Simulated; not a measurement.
# Band-structure calculation, with input and output: PtS$_{4}$ (part 2 of 2)

The same run, continued: PtS$_{4}$ (slab, 5 atoms in the cell); DFT PBEsol, spin-orbit coupling, plane waves, PAW; cutoff 420 eV, 12×12×1 k-mesh, Gaussian smearing of 0.05 eV. The structure derives from an entry of the Crystallography Open Database. It belongs to a series of runs on one base structure; here: bands of the relaxed slab with spin-orbit coupling.

Geometry of the input (Å; fractional positions):
```
3.5713  0.0000  0.0000
-1.7857  3.0929  0.0000
0.0000  0.0000  22.1434
S  0.3333  0.6667  0.3707
S  0.6667  0.3333  0.4403
Pt 0.0000  0.0000  0.5000
S  0.3333  0.6667  0.5597
S  0.6667  0.3333  0.6293
```

**Log, continued**
```
--- Per-component energies (eV) ---
  E_band       = -728.060652
  E_kinetic    = 1054.298702
  E_local      = -31038.376639  (includes V_loc(G=0)·N_el)
  E_nonlocal   = 307.953415
  E_hartree    = 14949.882586
  E_xc         = -639.516879
  E_vxc        = -645.072322  (∫ρ·V_xc dr)
  E_paw        = -11678.395590  (= ΣΔE_a)
  E_vpaw       = -306.668739  (= ΣTr[D̂ρ^β])
  E_aug_tail   = 0.000162  (compensation charges beyond the density's cutoff)
  E_efield     = 0.000000  (sawtooth field / dipole correction)
  E_vefield    = -0.000000  (∫n·V_field dr)
  E_ewald      = 11088.680355
  E_core_change = 0.540445  (= ΣΔE_core)
  E_smearing   = -0.005859  (= −TS)
  E_closure    = -0.000000  (closes the sum)
  Σ components = -15954.939302   (vs F -15954.939302, Δ=0.00e0)
--- Forces (eV/Å), atoms counted from 1 ---
  atom   1  S      0.00000000     0.00000000    -0.03369368
  atom   2  S      0.00000000    -0.00000000     0.06728789
  atom   3  Pt    -0.00000000     0.00000000    -0.00000652
  atom   4  S      0.00000000     0.00000000    -0.06728866
  atom   5  S      0.00000000    -0.00000000     0.03370073
  max |Σ_I F_I| component: 2.34e-7 eV/Å
--- Stress (GPa, compression-positive) ---
       -3.415094       0.000000      -0.000000
        0.000000      -3.415094      -0.000000
       -0.000000      -0.000000       0.010042
  P = ⅓ Tr σ = -2.2734 GPa (-22.734 kbar)
--- Band table (eV; the first three rows and the last of 19) ---
  k-point 0: bands = ["-98.8578", "-98.8578", "-64.2275", "-64.2275", "-49.2290", "-49.2290", "-49.1930", "-49.1930", "-16.2664", "-16.2664", "-15.3550", "-15.3550", "-12.1232", "-12.1232", "-11.0543", "-11.0543", "-6.6084", "-6.6084", "-6.3924", "-6.3924", "-6.1169", "-6.1169", "-3.8504", "-3.8504", "-3.6359", "-3.6359", "-3.0392", "-3.0392", "-2.9189", "-2.9189", "-2.8556", "-2.8556", "-2.1986", "-2.1986", "-1.3788", "-1.3788", "-1.2917", "-1.2917", "-1.2091", "-1.2091", "-0.4498", "-0.4498", "-0.2774", "-0.2774", "-0.1871", "-0.1871", "1.7074", "1.7074", "1.7869", "1.7869", "4.3356", "4.3356", "5.1904", "5.1904", "5.6924", "5.6924", "5.7961", "5.7961", "6.3472", "6.3472", "6.8476", "6.8476", "7.3824", "7.3824", "7.3975", "7.3975", "8.1620", "8.1620", "8.1914", "8.1914", "8.6630", "8.6630", "8.7670", "8.7670"]
  k-point 1: bands = ["-98.8578", "-98.8578", "-64.2277", "-64.2277", "-49.2302", "-49.2302", "-49.1933", "-49.1933", "-16.1825", "-16.1825", "-15.2996", "-15.2996", "-12.0801", "-12.0801", "-11.1168", "-11.1168", "-6.5867", "-6.5867", "-6.3800", "-6.3800", "-6.1132", "-6.1132", "-4.1886", "-4.1886", "-3.9419", "-3.9419", "-3.1921", "-3.1921", "-2.9267", "-2.9267", "-2.7406", "-2.7406", "-2.0781", "-2.0781", "-1.9643", "-1.9643", "-1.4542", "-1.4542", "-0.7154", "-0.7154", "-0.5512", "-0.5512", "-0.1858", "-0.1858", "0.1934", "0.1934", "1.6046", "1.6046", "1.7972", "1.7972", "4.5800", "4.5800", "5.3286", "5.3286", "5.7312", "5.7312", "5.8520", "5.8520", "6.2996", "6.2996", "6.8737", "6.8737", "7.3170", "7.3170", "7.4430", "7.4430", "7.9508", "7.9508", "8.0711", "8.0711", "8.5906", "8.5906", "8.8636", "8.8636"]
  k-point 2: bands = ["-98.8577", "-98.8577", "-64.2282", "-64.2282", "-49.2337", "-49.2337", "-49.1938", "-49.1938", "-15.9374", "-15.9374", "-15.1393", "-15.1393", "-11.9734", "-11.9734", "-11.2904", "-11.2904", "-6.5366", "-6.5366", "-6.3911", "-6.3911", "-6.1357", "-6.1357", "-5.0036", "-5.0036", "-4.3153", "-4.3153", "-3.4324", "-3.4324", "-3.2835", "-3.2835", "-2.6048", "-2.6048", "-2.1054", "-2.1054", "-2.0194", "-2.0194", "-1.6690", "-1.6690", "-1.1717", "-1.1717", "-0.1057", "-0.1057", "0.0543", "0.0543", "0.3758", "0.3758", "1.7176", "1.7176", "1.8731", "1.8731", "5.0517", "5.0517", "5.4421", "5.4421", "5.6885", "5.6885", "5.9382", "5.9382", "6.5703", "6.5703", "7.0787", "7.0787", "7.3643", "7.3643", "7.5089", "7.5089", "7.7159", "7.7159", "8.1308", "8.1308", "8.7847", "8.7847", "9.1824", "9.1824"]
  k-point 18: bands = ["-98.8574", "-98.8574", "-64.2305", "-64.2305", "-49.2500", "-49.2500", "-49.1969", "-49.1969", "-14.0677", "-14.0677", "-14.0127", "-14.0127", "-12.2767", "-12.2767", "-12.2740", "-12.2740", "-7.3740", "-7.3740", "-6.4987", "-6.4987", "-6.3811", "-6.3811", "-5.8957", "-5.8957", "-5.8937", "-5.8937", "-5.7787", "-5.7787", "-3.3818", "-3.3818", "-2.9668", "-2.9668", "-2.2981", "-2.2981", "-2.0883", "-2.0883", "-1.7227", "-1.7227", "-1.6430", "-1.6430", "-0.8549", "-0.8549", "0.1147", "0.1147", "0.1816", "0.1816", "2.4511", "2.4511", "2.4751", "2.4751", "5.0125", "5.0125", "7.1924", "7.1924", "7.4530", "7.4530", "7.4822", "7.4822", "8.3099", "8.3099", "8.3168", "8.3168", "8.4181", "8.4181", "8.7431", "8.7431", "9.5155", "9.5155", "9.9659", "9.9659", "10.0397", "10.0397", "10.7998", "10.7999"]
--- Löwdin populations: 5 sites ---
  site symbol       q [e]
     0      S      6.0976
     1      S      5.9027
     2     Pt     17.6015
     3      S      5.9027
     4      S      6.0976
  spilling = 0.009476 (of n_electrons = 42.000000)
```

**File populations.tsv**
```
# site	symbol	l	j	q
# orbitals = lowdin
# n_electrons = 42.000000
# spilling = 0.009476
0	S	0_3S	0.5	1.953903
0	S	1_3P	0.5	1.416131
0	S	1_3P	1.5	2.727523
1	S	0_3S	0.5	1.870415
1	S	1_3P	0.5	1.339354
1	S	1_3P	1.5	2.692944
2	Pt	0_5S	0.5	1.985436
2	Pt	0_6S	0.5	0.835441
2	Pt	1_5P	0.5	1.998937
2	Pt	1_5P	1.5	3.995340
2	Pt	2_5D	1.5	3.674780
2	Pt	2_5D	2.5	5.111534
3	S	0_3S	0.5	1.870415
3	S	1_3P	0.5	1.339354
3	S	1_3P	1.5	2.692944
4	S	0_3S	0.5	1.953902
4	S	1_3P	0.5	1.416131
4	S	1_3P	1.5	2.727523
```

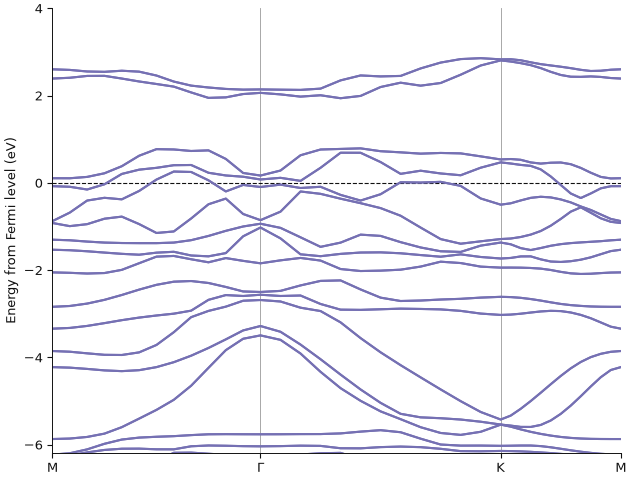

Band structure along M–Γ–K–M, with energies from the Fermi level. Bands cross the Fermi level: a metal at this level of theory.

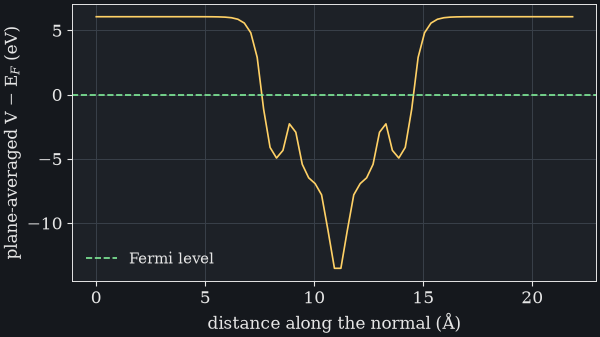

Plane average of the electrostatic potential energy of an electron across the cell, from the Fermi level. The vacuum level lies 6.07 eV above the Fermi level.

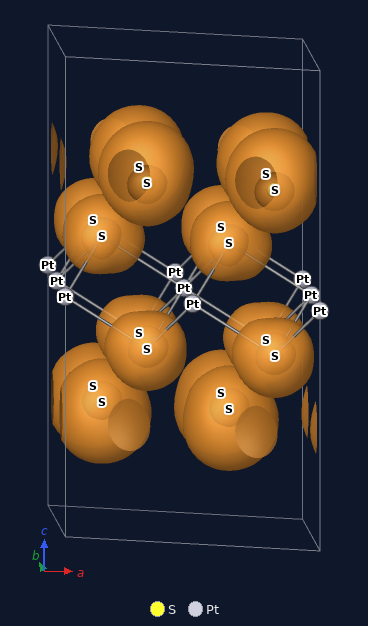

Isosurface of the electron localisation function at 0.65 (orange), seen at an oblique angle. Only the valence region is drawn (cores and ρ < 0.01 e/Å³ removed). Sticks mark near contacts. Counts are for one cell; the picture repeats the cell along the surface. Profiles from the grid: Pt–S (2.45 Å): the ELF is about 0.40 at the midpoint. The plotted fields are those of the smooth pseudo-waves, so they aren't physical inside the PAW spheres.

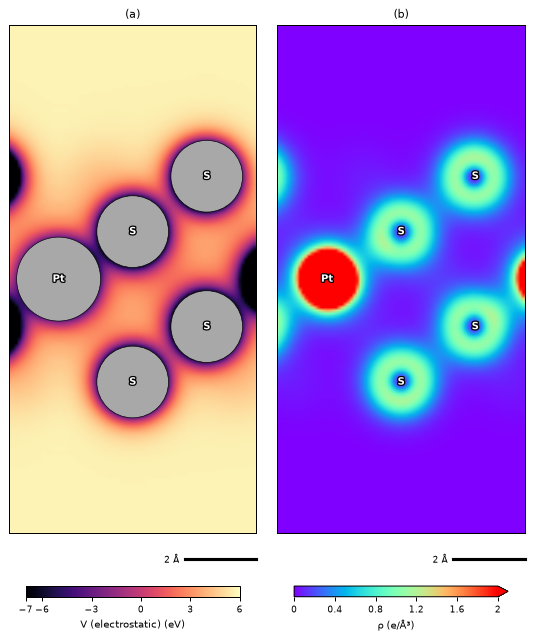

(a) electrostatic potential energy of an electron; (b) valence charge density (pseudo) on the (110) plane of the calculation cell, a cut from vacuum to vacuum. Grey discs, where drawn, cover atomic cores. Atoms in the plane: S and Pt. Pt–S (2.45 Å): the density is about 0.59 e/Å³ at the midpoint. The density dies away to nearly zero in the vacuum.

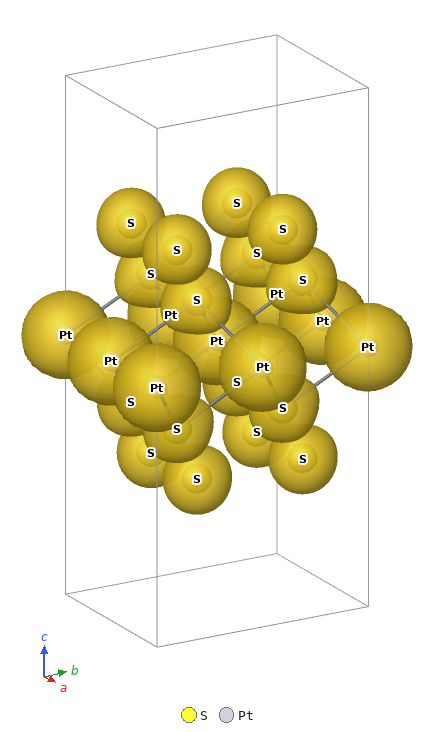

Isosurface of the valence electron density at 0.8 e/Å³ (yellow), seen slightly off an axis. Sticks mark near contacts. At this value the density breaks into separate islands; it holds about 55 % of the electrons treated as valence (semicore included). It is pinched off along the Pt–S (2.45 Å) contacts. On the grid the lowest density along these lines, outside the cores, is 0.59 e/Å³ (Pt–S, 2.45 Å).

**Results in brief**

| quantity | value |
| --- | --- |
| outcome | converged |
| electrons treated | 42 |
| free energy | −15954.9393 eV |
| work function, top face | 6.07 eV |
| work function, bottom face | 6.07 eV |
| Fermi energy | −0.357 eV |
| gap on the k-point mesh | none (metallic) |
| net moment of the cell | 0.00 μB |
| integrated absolute moment | 0.00 μB |
| work function (upper face) | 6.07 eV |
| largest force (length of the vector) | 0.067 eV/Å |
| wall time | 1.7 min (CPU time 3.3 min) |
| peak memory | 1.4 GiB |

**Remarks**

The program warns: the exchange-correlation potential is rough where the density is thin.

Hardware: 2 threads of Intel Xeon Platinum 8375C (Ice Lake). The host was shared with other jobs. The program was a development build.
